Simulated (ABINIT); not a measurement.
# ZnAg (Pm-3m) in ABINIT: further runs

The runs below take ZnAg through single point, relaxation of cell and atoms, with LDA, PBEsol.

Program: ABINIT 10.8.3 (patched build). These are calculated values, not measurements. Logs are shortened: lines on timing, memory, paths and dates and some standing lists are left out, and cuts for length are marked. The log counts tension as positive stress, the text compression.

### 1 The crystal as given

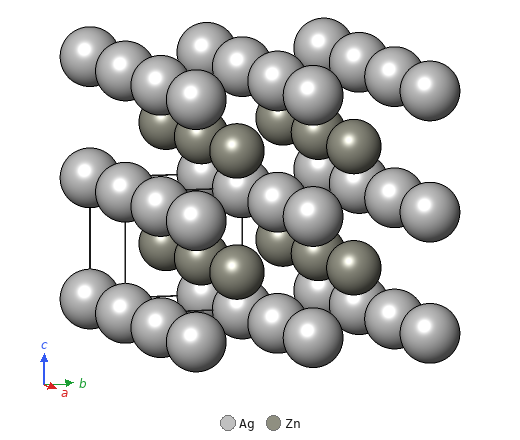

The structure, seen slightly off an axis (silver light grey, zinc grey).

### 2 Single point, LDA

run.abi reads:

```
pp_dirpath "./"
pseudos "Ag.upf, Zn.upf"

acell 3.156 3.156 3.156 Angstrom
rprim
     1.0000000000     0.0000000000     0.0000000000
     0.0000000000     1.0000000000     0.0000000000
     0.0000000000     0.0000000000     1.0000000000
ntypat 2
znucl 47 30
natom 2
typat 1 2
xred
     0.0000000000     0.0000000000     0.0000000000
     0.5000000000     0.5000000000     0.5000000000

ecut 40.0

kptopt 1
ngkpt 6 6 6
nshiftk 1
shiftk 0.0 0.0 0.0

ixc 7

nband 24
occopt 3
tsmear 0.00183747

nstep 100
tolvrs 1.0e-10

iomode 3
prtwf 0
prteig 0
prtebands 0
enunit 1
prtden 1
prtvha 1
prtvclmb 1
prtpot 1
prtelf 1
```

Potentials or basis: PseudoDojo NC SR LDA v0.4.1 standard.

The run is started by

```sh
abinit run.abi > log 2>&1
```

run.abo:

```text
.Version 10.8.3 of ABINIT
 Symmetries : space group Pm -3 m (#221); Bravais cP (primitive cubic)
================================================================================
 Values of the parameters that define the memory need of the present run
     intxc =       0    ionmov =       0      iscf =       7    lmnmax =       6
     lnmax =       6     mgfft =      36  mpssoang =       3    mqgrid =    3001
     natom =       2  nloc_mem =       1    nspden =       1   nspinor =       1
    nsppol =       1      nsym =      48    n1xccc =    2501    ntypat =       2
    occopt =       3   xclevel =       1
       mpw =        2578          nfft =       46656          nkpt =          20
================================================================================
================================================================================

--------------------------------------------------------------------------------
------------- Echo of variables that govern the present computation ------------
--------------------------------------------------------------------------------
 -outvars: echo values of preprocessed input variables --------
            acell      5.9639756534E+00  5.9639756534E+00  5.9639756534E+00 Bohr
              amu      1.07868200E+02  6.53900000E+01
             ecut      4.00000000E+01 Hartree
           enunit           1
              ixc           7
         kptrlatt        6    0    0      0    6    0      0    0    6
          kptrlen      3.57838539E+01
            natom           2
            nband          24
            ngfft          36      36      36
             nkpt          20
            nstep         100
             nsym          48
           ntypat           2
           occopt           3
        prtebands           0
           prteig           0
           prtelf           1
           prtpot           1
         prtvclmb           1
           prtvha           1
            prtwf           0
          spgroup         221
           tolvrs      1.00000000E-10
           tsmear      1.83747000E-03 Hartree
            typat      1  2
           xangst      0.0000000000E+00  0.0000000000E+00  0.0000000000E+00
                       1.5780000000E+00  1.5780000000E+00  1.5780000000E+00
            xcart      0.0000000000E+00  0.0000000000E+00  0.0000000000E+00
                       2.9819878267E+00  2.9819878267E+00  2.9819878267E+00
             xred      0.0000000000E+00  0.0000000000E+00  0.0000000000E+00
                       5.0000000000E-01  5.0000000000E-01  5.0000000000E-01
            znucl       47.00000   30.00000

================================================================================

 chkinp: Checking input parameters for consistency.

================================================================================
== DATASET  1 ==================================================================

--- !DatasetInfo
iteration_state: {dtset: 1, }
dimensions: {natom: 2, nkpt: 20, mband: 24, nsppol: 1, nspinor: 1, nspden: 1, mpw: 2578, }
cutoff_energies: {ecut:  40.0, pawecutdg:  -1.0, }
electrons: {nelect:   3.90000000E+01, charge:   0.00000000E+00, occopt:   3.00000000E+00, tsmear:   1.83747000E-03, }
meta: {optdriver: 0, ionmov: 0, optcell: 0, iscf: 7, paral_kgb: 0, }
...

 Exchange-correlation functional for the present dataset will be:
  LDA: Perdew-Wang 92 LSD fit to Ceperley-Alder data - ixc=7
  J.P.Perdew and Y.Wang, PRB 45, 13244 (1992)

 Real(R)+Recip(G) space primitive vectors, cartesian coordinates (Bohr,Bohr^-1):
 R(1)=  5.9639757  0.0000000  0.0000000  G(1)=  0.1676734  0.0000000  0.0000000
 R(2)=  0.0000000  5.9639757  0.0000000  G(2)=  0.0000000  0.1676734  0.0000000
 R(3)=  0.0000000  0.0000000  5.9639757  G(3)=  0.0000000  0.0000000  0.1676734
 Unit cell volume ucvol=  2.1213268E+02 bohr^3
 Angles (23,13,12)=  9.00000000E+01  9.00000000E+01  9.00000000E+01 degrees

 getcut: wavevector=  0.0000  0.0000  0.0000  ngfft=  36  36  36
         ecut(hartree)=     40.000   => boxcut(ratio)=   2.12017

--- Pseudopotential description ------------------------------------------------
- pspini: atom type   1  psp file is ./Ag.upf
12 -1012 2 -1 1484                            pspcod,pspxc,lmax,lloc,mmax
     nproj     2     2     2

- pspini: atom type   2  psp file is ./Zn.upf
12 -1012 2 -1 1296                            pspcod,pspxc,lmax,lloc,mmax
     nproj     2     2     2

   2.12479157E+03                                ecore*ucvol(ha*bohr**3)
--------------------------------------------------------------------------------

================================================================================

--- !BeginCycle
iteration_state: {dtset: 1, }
solver: {iscf: 7, nstep: 100, nline: 4, wfoptalg: 0, }
tolerances: {tolvrs: 1.00E-10, }
...

     iter   Etot(hartree)      deltaE(h)  residm     vres2
 ETOT  1  -363.40119687201    -3.634E+02 3.747E-01 1.244E+02
 ETOT  2  -363.86257488249    -4.614E-01 4.869E-02 1.357E+02
 ETOT  3  -363.90843756649    -4.586E-02 3.118E-03 4.980E+00
 ETOT  4  -363.90898020804    -5.426E-04 6.788E-04 1.303E+00
 ETOT  5  -363.90904171694    -6.151E-05 7.273E-04 8.079E-01
 ETOT  6  -363.90919187552    -1.502E-04 1.713E-04 1.310E-04
 ETOT  7  -363.90919195637    -8.085E-08 1.622E-04 6.341E-06
 ETOT  8  -363.90919195728    -9.083E-10 3.847E-05 5.901E-07
 ETOT  9  -363.90919195736    -7.697E-11 4.295E-05 3.823E-08
 ETOT 10  -363.90919195737    -1.194E-11 1.019E-05 8.815E-13

 At SCF step   10       vres2   =  8.81E-13 < tolvrs=  1.00E-10 =>converged.

 Compute ELF
--------------------------------------------------------------------------------

 Compute kinetic energy density

 Compute gradient of the electron density
 Electron Localization Function (ELF) [min:0;max:1]
)     Maximum=    7.8072E-01  at reduced coord.    0.0000    0.0000    0.8333
)     Minimum=    2.6560E-04  at reduced coord.    0.0000    0.0000    0.0000
   Integrated=    5.6422E+01

--------------------------------------------------------------------------------
 End of ELF section

 Cartesian components of stress tensor (hartree/bohr^3)
  sigma(1 1)=  2.71296889E-04  sigma(3 2)=  0.00000000E+00
  sigma(2 2)=  2.71296889E-04  sigma(3 1)=  0.00000000E+00
  sigma(3 3)=  2.71296889E-04  sigma(2 1)=  0.00000000E+00

--- !ResultsGS
iteration_state: {dtset: 1, }
comment   : Summary of ground state results
lattice_vectors:
- [  5.9639757,   0.0000000,   0.0000000, ]
- [  0.0000000,   5.9639757,   0.0000000, ]
- [  0.0000000,   0.0000000,   5.9639757, ]
lattice_lengths: [   5.96398,    5.96398,    5.96398, ]
lattice_angles: [ 90.000,  90.000,  90.000, ] # degrees, (23, 13, 12)
lattice_volume:   2.1213268E+02
convergence: {deltae: -1.194E-11, res2:  8.815E-13, residm:  1.019E-05, diffor: null, }
etotal    :  -3.63909192E+02
entropy   :   0.00000000E+00
fermie    :   3.52690995E-01
cartesian_stress_tensor: # hartree/bohr^3
- [  2.71296889E-04,   0.00000000E+00,   0.00000000E+00, ]
- [  0.00000000E+00,   2.71296889E-04,   0.00000000E+00, ]
- [  0.00000000E+00,   0.00000000E+00,   2.71296889E-04, ]
pressure_GPa:  -7.9818E+00
xred      :
- [  0.0000E+00,   0.0000E+00,   0.0000E+00, Ag]
- [  5.0000E-01,   5.0000E-01,   5.0000E-01, Zn]
cartesian_forces: # hartree/bohr
- [ -0.00000000E+00,  -0.00000000E+00,  -0.00000000E+00, ]
- [ -0.00000000E+00,  -0.00000000E+00,  -0.00000000E+00, ]
force_length_stats: {min:   0.00000000E+00, max:   0.00000000E+00, mean:   0.00000000E+00, }
...

 Integrated electronic density in atomic spheres:
 ------------------------------------------------
 Atom  Sphere_radius  Integrated_density
    1        2.00000         16.25984109
    2        2.00000         18.08220544
================================================================================

 ----iterations are completed or convergence reached----

 Mean square residual over all n,k,spin=   65.084E-09; max=  10.194E-06
 reduced coordinates (array xred) for    2 atoms
       0.000000000000      0.000000000000      0.000000000000
       0.500000000000      0.500000000000      0.500000000000
 rms dE/dt=  0.0000E+00; max dE/dt=  0.0000E+00; dE/dt below (all hartree)
    1       0.000000000000      0.000000000000      0.000000000000
    2       0.000000000000      0.000000000000      0.000000000000

 cartesian coordinates (angstrom) at end:
    1      0.00000000000000     0.00000000000000     0.00000000000000
    2      1.57800000000000     1.57800000000000     1.57800000000000

 cartesian forces (hartree/bohr) at end:
    1     -0.00000000000000    -0.00000000000000    -0.00000000000000
    2     -0.00000000000000    -0.00000000000000    -0.00000000000000
 frms,max,avg= 0.0000000E+00 0.0000000E+00   0.000E+00  0.000E+00  0.000E+00 h/b

 cartesian forces (eV/Angstrom) at end:
    1     -0.00000000000000    -0.00000000000000    -0.00000000000000
    2     -0.00000000000000    -0.00000000000000    -0.00000000000000
 frms,max,avg= 0.0000000E+00 0.0000000E+00   0.000E+00  0.000E+00  0.000E+00 e/A
 length scales=  5.963975653365  5.963975653365  5.963975653365 bohr
              =  3.156000000000  3.156000000000  3.156000000000 angstroms
 Fermi (or HOMO) energy (eV) =   9.59721   Average Vxc (eV)= -12.98800
 Eigenvalues (   eV  ) for nkpt=  20  k points:
 kpt#   1, nband= 24, wtk=  0.00463, kpt=  0.0000  0.0000  0.0000 (reduced coord)
-115.93739  -82.85794  -70.54489  -70.54489  -70.54489  -46.38678  -46.38678  -46.38678
   0.08800    1.68509    1.68509    2.26811    2.26811    2.26811    4.15495    4.15495
   5.30370    5.30370    5.30370   14.85889   14.85889   14.85889   19.65565   20.75831
 prteigrs : prtvol=0 or 1, do not print more k-points.

--- !EnergyTerms
iteration_state     : {dtset: 1, }
comment             : Components of total free energy in Hartree
kinetic             :  1.44835661266885E+02
hartree             :  1.03801248865992E+02
xc                  : -4.51546738989047E+01
Ewald energy        : -2.32114857607099E+02
psp_core            :  1.00163328665217E+01
local_psp           : -2.95030092660845E+02
non_local_psp       : -5.02624738088381E+01
internal            : -3.63908854976288E+02
'-kT*entropy'       : -3.36981083845359E-04
total_energy        : -3.63909191957372E+02
total_energy_eV     : -9.90247358081488E+03
band_energy         : -3.72998642287982E+01
...

 Cartesian components of stress tensor (hartree/bohr^3)
  sigma(1 1)=  2.71296889E-04  sigma(3 2)=  0.00000000E+00
  sigma(2 2)=  2.71296889E-04  sigma(3 1)=  0.00000000E+00
  sigma(3 3)=  2.71296889E-04  sigma(2 1)=  0.00000000E+00

-Cartesian components of stress tensor (GPa)         [Pressure= -7.9818E+00 GPa]
- sigma(1 1)=  7.98183004E+00  sigma(3 2)=  0.00000000E+00
- sigma(2 2)=  7.98183004E+00  sigma(3 1)=  0.00000000E+00
- sigma(3 3)=  7.98183004E+00  sigma(2 1)=  0.00000000E+00

== END DATASET(S) ==============================================================
================================================================================

 -outvars: echo values of variables after computation  --------
            acell      5.9639756534E+00  5.9639756534E+00  5.9639756534E+00 Bohr
           etotal     -3.6390919196E+02
            fcart     -0.0000000000E+00 -0.0000000000E+00 -0.0000000000E+00
                      -0.0000000000E+00 -0.0000000000E+00 -0.0000000000E+00
           strten      2.7129688868E-04  2.7129688868E-04  2.7129688868E-04
                       0.0000000000E+00  0.0000000000E+00  0.0000000000E+00
           xangst      0.0000000000E+00  0.0000000000E+00  0.0000000000E+00
                       1.5780000000E+00  1.5780000000E+00  1.5780000000E+00
             xred      0.0000000000E+00  0.0000000000E+00  0.0000000000E+00
                       5.0000000000E-01  5.0000000000E-01  5.0000000000E-01
 Calculation completed.
```

Wall time 35 s (1 thread of Arm Neoverse V1, shared host); peak memory 0.07 GiB.

What came out:

```yaml
Free_energy: -9902.4736 eV
Pressure: -8.0 GPa
Band_gap_on_the_k_mesh: none (metal or under the smearing width)
Valence_electrons_inside_the_program's_atomic_spheres: Ag 16.26; Zn 18.08
```

Levels at points of the mesh, in eV from the Fermi level:
```
           k point  band 15  band 16  band 17  band 18  band 19  band 20  band 21  band 22  band 23  band 24
(0.00, 0.00, 0.00)    -5.44    -5.44    -4.29    -4.29    -4.29     5.26     5.26     5.26    10.06    11.16
(0.50, 0.00, 0.00)    -5.72    -5.22    -5.11    -5.11    -4.43    -2.62    10.39    10.39    11.04    11.37
(0.50, 0.50, 0.00)    -5.11    -4.49    -4.49    -3.93    -1.62    -1.62     1.35     2.14    10.67    13.22
(0.50, 0.50, 0.50)    -6.19    -6.19    -3.90    -3.90     1.51     4.09     4.09     4.09     4.74     4.74
```

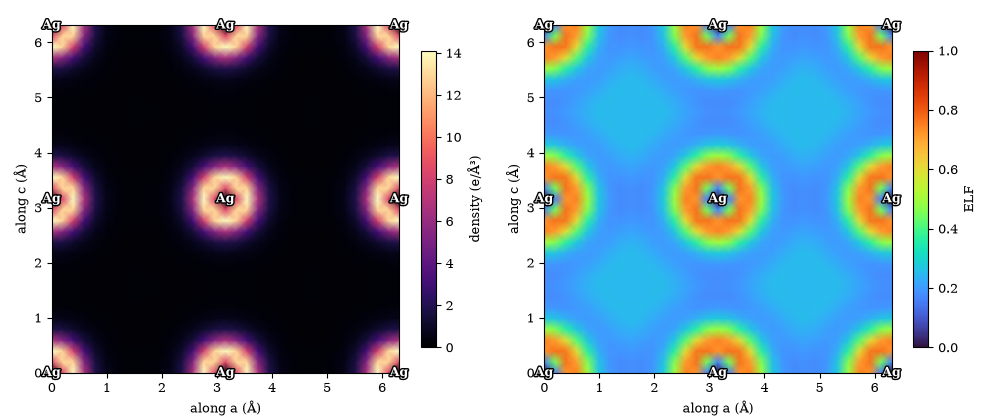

Density (left) and ELF (right) in the ac plane at y = 0.000 (fractional), which holds Ag. Only atoms in the plane are labelled. Both are smooth PAW fields of the valence electrons: close to the nuclei they are not physical.

### 3 Relaxation of cell and atoms, PBEsol

run.abi reads:

```
# Pseudopotentials
pp_dirpath "./"
pseudos "Ag.GGA_PBE-JTH.xml, Zn.GGA_PBE-JTH.xml"

# Structure
acell 3.156 3.156 3.156 Angstrom
rprim
     1.0000000000     0.0000000000     0.0000000000
     0.0000000000     1.0000000000     0.0000000000
     0.0000000000     0.0000000000     1.0000000000
ntypat 2
znucl 47 30
natom 2
typat 1 2
chkprim 0
chksymtnons 0
tolsym 1.0e-6
xred
            0.0            0.0            0.0
            1/2            1/2            1/2

# Plane-wave basis
ecut 22.0
pawecutdg 44.0
pawxcdev 0
pawovlp -1
ecutsm 0.5

# k points
kptopt 1
ngkpt 6 6 6
nshiftk 1
shiftk 0.0 0.0 0.0

# Exchange and correlation
ixc -116133

# Bands and occupations
nband 16
occopt 3
tsmear 0.05 eV

# SCF cycle
nstep 80
tolvrs 1.0e-10

# Output
iomode 3
prteig 0
prtebands 0
prtwf 0
prtden 0

# Relaxation
ionmov 2
optcell 2
ntime 50
tolmxf 2.0e-5
dilatmx 1.08
```

Potentials or basis: JTH PAW PBE v2.0.

The run is started by

```sh
abinit run.abi > log 2>&1
```

Wall time 2 min (1 thread of AMD EPYC 9R45 (Zen 5), shared host); peak memory 0.12 GiB.

Results (log left out):

```yaml
Free_energy: -2790.1494 eV
Relaxed_volume: 15.22 Å³/atom
Relaxed_cell: a = 3.122 Å, b = 3.122 Å, c = 3.122 Å, α = 90.00°, β = 90.00°, γ = 90.00°
Space_group_after_relaxing_to_0.05_Å: Pm-3m (No. 221)
Energy_gained_by_relaxing: 5.4 meV/atom
Ionic_steps: 5
Pressure_after_relaxing: 0.0 GPa
Band_gap_on_the_k_mesh: none (metal or under the smearing width)
```

Step by step:
```csv
step,energy change (eV),largest force (eV/Å),pressure (GPa),volume (Å³)
1,0.0000,0.0000,-3.32,31.43
2,-0.0057,0.0000,-2.36,31.12
3,-0.0108,0.0000,0.23,30.37
4,-0.0108,0.0000,-0.01,30.43
5,-0.0108,0.0000,0.00,30.43
```

Final structure:
```
Ag Zn
1.0
     3.12206    0.00000    0.00000
     0.00000    3.12206    0.00000
     0.00000    0.00000    3.12206
Ag Zn
1 1
Direct
  0.00000 0.00000 0.00000
  0.50000 0.50000 0.50000
```

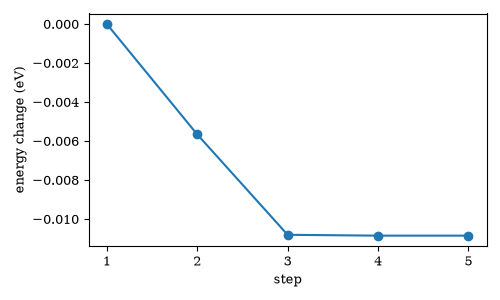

Energy along the run.

Caveat: the PAW data sets were made with another functional, which shifts forces and pressure a little.
